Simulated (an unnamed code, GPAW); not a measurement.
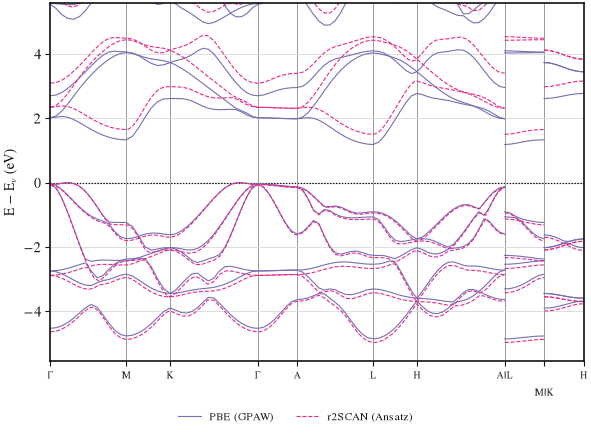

Band structures of CdI2-type HfS2, space group P-3m1, 3 atoms in the cell (a = 3.640 Å, c = 6.056 Å (hexagonal axes)), by two methods on the same cell. Each is counted from its own valence-band top.

**How do the methods compare?**

PBE (GPAW) gives a gap of 1.19 eV along the path and r2SCAN (unnamed code) gives a gap of 1.50 eV along the path.

Settings. PBE (GPAW): PAW data sets generated in the run's folder for this functional, no spin polarisation, no spin-orbit coupling, 6×6×3 k mesh, 600 eV cutoff, Fermi-Dirac smearing of 0.05 eV (GPAW 26.7.0). r2SCAN (unnamed code): unnamed-code PAW, no spin polarisation, no spin-orbit coupling, 8×8×5 k mesh, 500 eV cutoff, Fermi-Dirac smearing of 0.05 eV (unnamed code).

The two runs differ in program as well. Spin-orbit coupling is left out, which matters for Hf. LDA, GGA and most meta-GGA functionals understate gaps. The cell is a database's computed one. r2SCAN (unnamed code): the PAW data sets were made with another functional.

Wall times with 3 atoms in the input: r2SCAN band structure in the unnamed code, 30 s on 2 threads of Intel Xeon at 2.5 GHz (Skylake/Cascade Lake). The hosts were shared, so the times are rough. The unnamed code was a development build.
